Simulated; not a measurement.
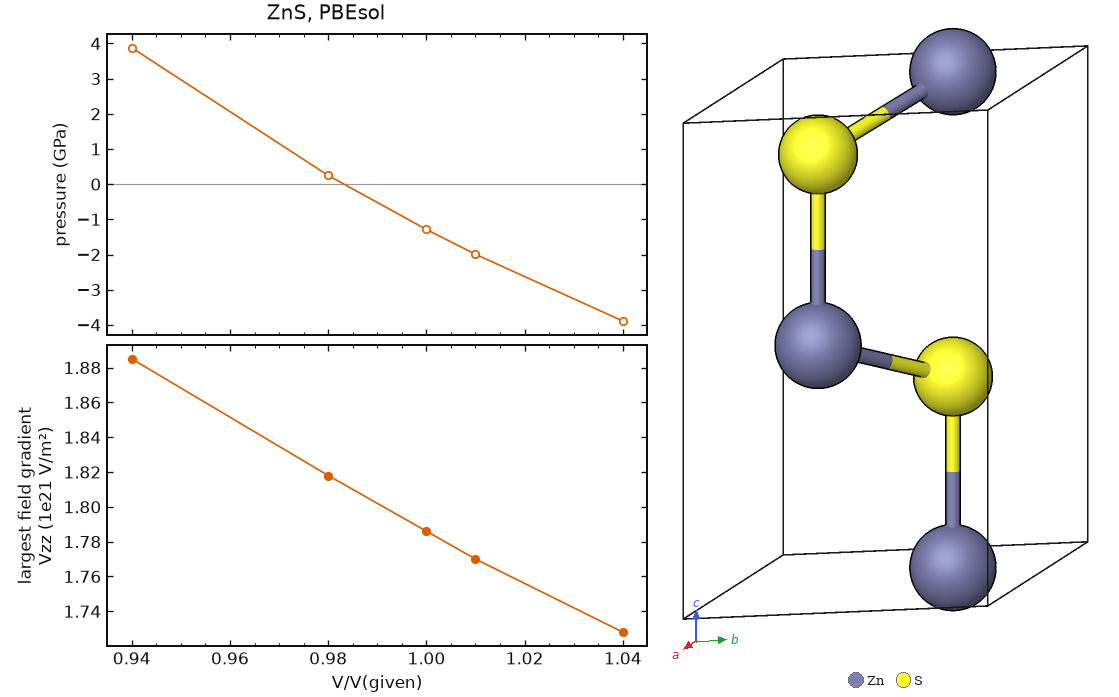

Plotted: pressure and largest field gradient Vzz against V/V(given) for ZnS, space group P6_3mc (No. 186). The conventional cell is drawn beside the plot.

Cell as given: a = 3.811 Å, b = 3.811 Å, c = 6.234 Å, α = 90.00°, β = 90.00°, γ = 120.00°; 4 atoms.

How it was computed, with an electronic-structure code: periodic Kohn-Sham DFT of a crystal at fixed atoms, scaled to the stated factor times the given cell; pressure positive in compression. Level: PBEsol.

method frozen-core PAW; relativity scalar; k mesh 8×8×5; occupations Fermi–Dirac; smearing width 0.03 eV; wave cutoff 420 eV; PAW set soft_2.

V(given) is 19.60 Å³/atom.

What does the pressure do across the range?

It falls from 3.878 GPa at V/V(given) 0.94 to −3.892 GPa at 1.04, and changes sign near 0.98.

How does the largest field gradient Vzz vary with V/V(given)?

It falls from 1.885 1e21 V/m² at V/V(given) 0.94 to 1.728 1e21 V/m² at 1.04.

What does the calculation give for the volume at zero pressure from a fit of the pressures?

19.3 Å³/atom.

What does the calculation give for the bulk modulus from that fit?

78.8 GPa.

Limits of the calculation: PAW files made with PBE; the atomic fractions, and in a volume scan the shape, are frozen while scaling, which makes layered, chain and framework solids too stiff.

Time and hardware: 5 timed runs behind this (inputs of 4 atoms) took 2 to 25 s of wall time each (median 2.1 s), on one thread of AMD EPYC 9R45 (Zen 5). Launch command: `dft run input.yaml --threads 1 --pin off --max-ram 6144MiB --backend cpu --events-out ev --progress --plain --runs-dir out`. The hosts were shared, and the program was a development build.
